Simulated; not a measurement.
Given this structure:

```cif
data_structure
_symmetry_space_group_name_H-M 'P 63/m m c'
_symmetry_Int_Tables_number 194
_cell_length_a 3.3743
_cell_length_b 3.3743
_cell_length_c 11.7174
_cell_angle_alpha 90.000
_cell_angle_beta 90.000
_cell_angle_gamma 120.000
_cell_volume 115.54
loop_
_atom_site_label
_atom_site_type_symbol
_atom_site_symmetry_multiplicity
_atom_site_Wyckoff_symbol
_atom_site_fract_x
_atom_site_fract_y
_atom_site_fract_z
_atom_site_occupancy
Hf1 Hf 4 f 0.66667 0.33333 0.89981 1
S1 S 2 b 0.00000 0.00000 0.75000 1
```

> Summarise the structure in words.

Chemical formula Hf2S. Space group P6_3/mmc (No. 194), lattice primitive hexagonal. One cell contains 4 Hf, 2 S, 6 atoms in all. Around each Hf lie three Hf and three S (3.05 Å to Hf, 2.62 Å to S). Around each S lie six Hf in a trigonal prismatic arrangement at 2.62 Å. Some metal-metal contacts may not be counted. The bonds build a three-dimensional framework.

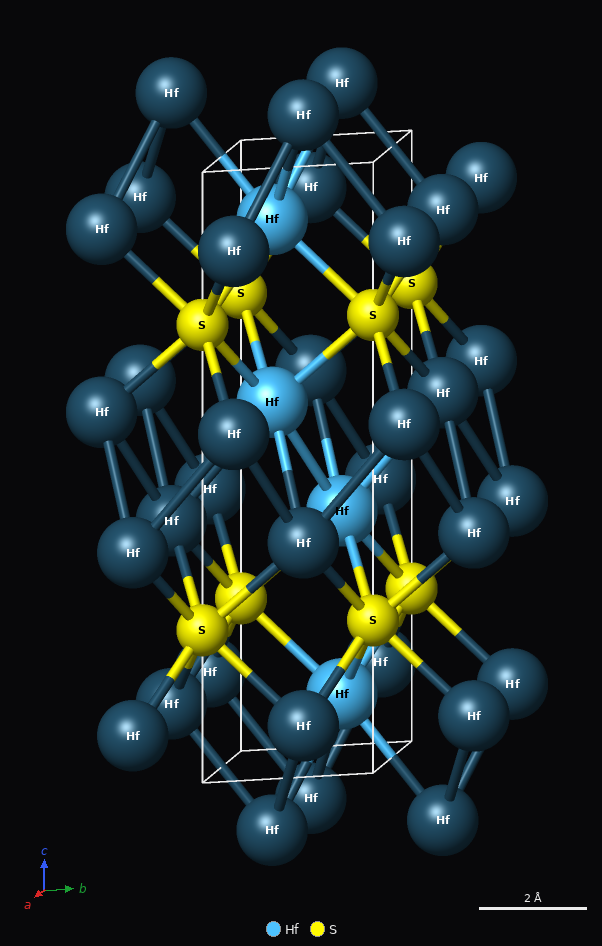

We look at a ball-and-stick model of the crystal slightly off an axis. The conventional unit cell is drawn as a box. Atoms just outside the outline that bond to atoms inside are added, in fainter colours.

Provenance: a structure listed in the Materials Project. Earlier steps of the study may have refined or changed the cell and positions. An electronic-structure calculation with the program was run on it.

The PBE single point behind this (6 atoms in its input) took 5.9 s of wall time on one thread of Arm Neoverse V2. Launch command: `dft run input.yaml --threads 1 --pin off --max-ram 2048MiB --backend cpu --events-out ev --progress --plain --runs-dir out`. The host was shared, and the program was a development build.
